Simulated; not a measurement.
# Ta₄N₅: what the electrons do

Space group I4/m; the calculation finds a residual pressure of about 3 GPa at this fixed cell. The cell comes from a database of computed structures, not from a measurement.

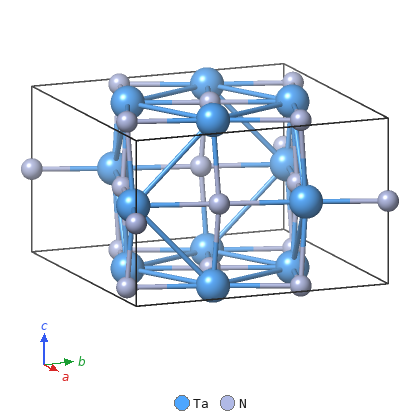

The conventional cell.

The calculation's input:

```
crystal:
  lattice:
    - [0.0, 0.0, 4.274952603]
    - [-3.4362702628, 3.4362702628, 2.1374763015]
    - [-3.4362702628, -3.4362702628, 2.1374763015]
  atoms:
    - { symbol: Ta, position: [0.60542174, 0.17740298, 0.61175354] }
    - { symbol: Ta, position: [0.78282472, 0.61175354, 0.82259703] }
    - { symbol: Ta, position: [0.21717528, 0.38824647, 0.17740297] }
    - { symbol: Ta, position: [0.39457825, 0.82259703, 0.38824646] }
    - { symbol: "N", position: [0.5, 0.0, 0.0] }
    - { symbol: "N", position: [0.30903948, 0.59942709, 0.78249395] }
    - { symbol: "N", position: [0.90846657, 0.78249395, 0.40057291] }
    - { symbol: "N", position: [0.09153343, 0.21750605, 0.59942709] }
    - { symbol: "N", position: [0.69096052, 0.40057291, 0.21750605] }
basis:
  ecutwfc: 500
  fft_grid_basis: typed
kpoints:
  mp_grid: { grid: [8, 8, 8] }
hamiltonian:
  xc: pbe
  pseudopotentials: { kind: paw }
scf:
  occupations: { method: gaussian, width: 0.05 }
output:
  forces: true
  stress: true
  eigenvalues: true
  bader: true
  write_density: true
  volumetric_format: npy
  elf: true
```

Command:

```sh
dft run input.yaml --threads 2 --pin off --max-ram 4096MiB --backend cpu --events-out ev --progress --plain --runs-dir out
```

The picture shows the conventional cell (a = 6.87 Å, b = 6.87 Å, c = 4.27 Å, α = 90.00°, β = 90.00°, γ = 90.00°).

Method: DFT PBE, scalar-relativistic, plane waves, PAW.

Core electrons are frozen (PAW), so the maps are meaningful between the atoms, not at the nuclei.

Part 1: Bonding charge

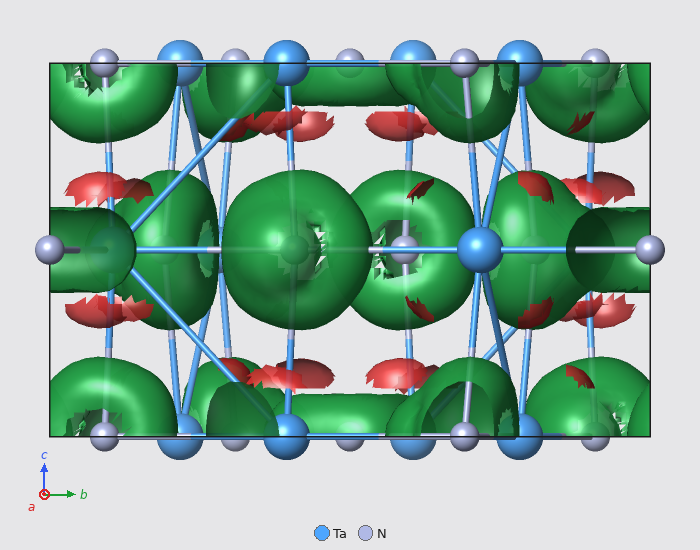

Bonding charge density, ρ(crystal) − Σ ρ(neutral atoms): green surfaces at +0.1 and red ones at −0.1 e/Å³, in the conventional cell seen along the a axis (the regions close to the nuclei are left out). Cores are masked to 1.0 Å (Ta) and 0.6 Å (N).

What does the deformation density say about the bonding?

N–Ta (2.07 Å): Δρ is +0.015 e/Å³ at the midpoint (close to a masked core, so read it with care).
- Ta–Ta (2.93 Å): Δρ is +0.02 e/Å³ at the midpoint.
- Over the whole cell, outside the masked cores, the largest gain lies at the edge of the masked core of N, and the largest loss lies at the edge of the masked core of Ta.
- The rearranged charge, half the integral of |Δρ|, is about 0.29 e an atom.
- Bader charges: Ta +2.10 and N −1.70 to −1.61 e.

Part 2: Moving an atom

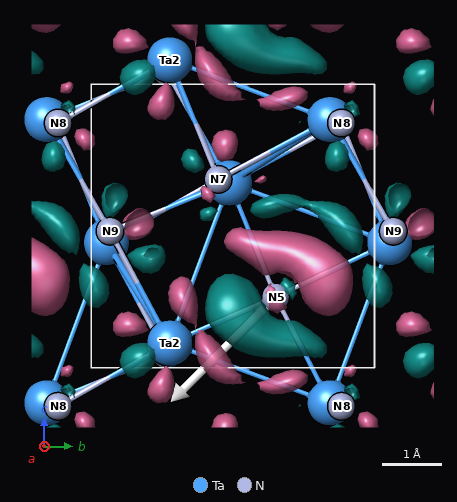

*N5 was moved by 0.10 Å along [1 −1 −1] in the axes of the cell drawn (arrow, not to scale). Change of the density less the rigid motion of the neutral atom's own density: teal surfaces at +0.01 and pink ones at −0.01 e/Å³, in the cell of the calculation (origin moved) seen along the a axis.*

How do the electrons respond beyond following the atom?

About 0.15 e is rearranged in the cell. Outside the cores the largest gain, 0.06 e/Å³, lies 0.8 Å from a nitrogen nucleus and 1.1 Å from a tantalum one, and the largest loss, 0.05 e/Å³, lies 0.9 Å from a nitrogen nucleus and 1.3 Å from a tantalum one.

How much does the computed force on the atom change?

The force on it changes by 2.47 eV/Å along the move, against it: a stiffness of about 25 eV/Å² for this sublattice shift.

Part 3: Change of volume

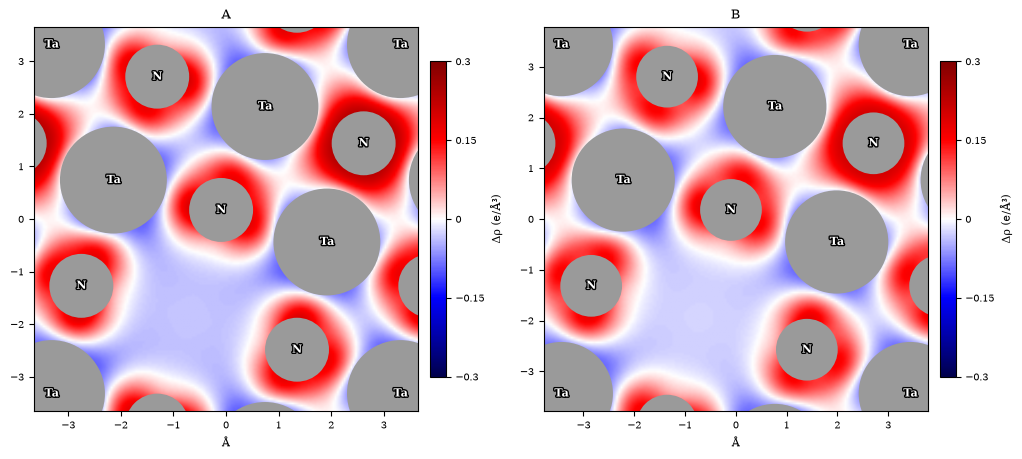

Ta₄N₅: deformation density on the (001) plane of the conventional cell at two volumes, with the same fractional coordinates and one colour scale. Grey discs cover the cores. Panel A has 90 % of the volume of panel B.

How do bonds, bonding charge and pressure respond to this change of volume?

The pressure is 3 GPa in B and 47 GPa in A.
- Bader charges stay at Ta +2.10 and N −1.70 to −1.61 e.
- The rearranged charge is 0.29 e an atom in B and 0.29 e in A.
- The scaled cell isn't relaxed: forces reach 0.9 eV/Å.

Part 4: Putting it together

Charge passes from Ta (Pauling electronegativity 1.50) to N (3.04), the direction that the scale predicts; the Bader charges fall short of whole formal charges, as they usually do. The two pressures give a mean stiffness −ΔP/Δln V of about 411 GPa over this range, with the atoms held at their fractional positions.

Time and hardware: 3 timed runs behind this (inputs of 9 atoms) took 2.1 to 3 min of wall time each, on 2 threads of Arm Neoverse N1. The hosts were shared, so the times are rough. The program was a development build.
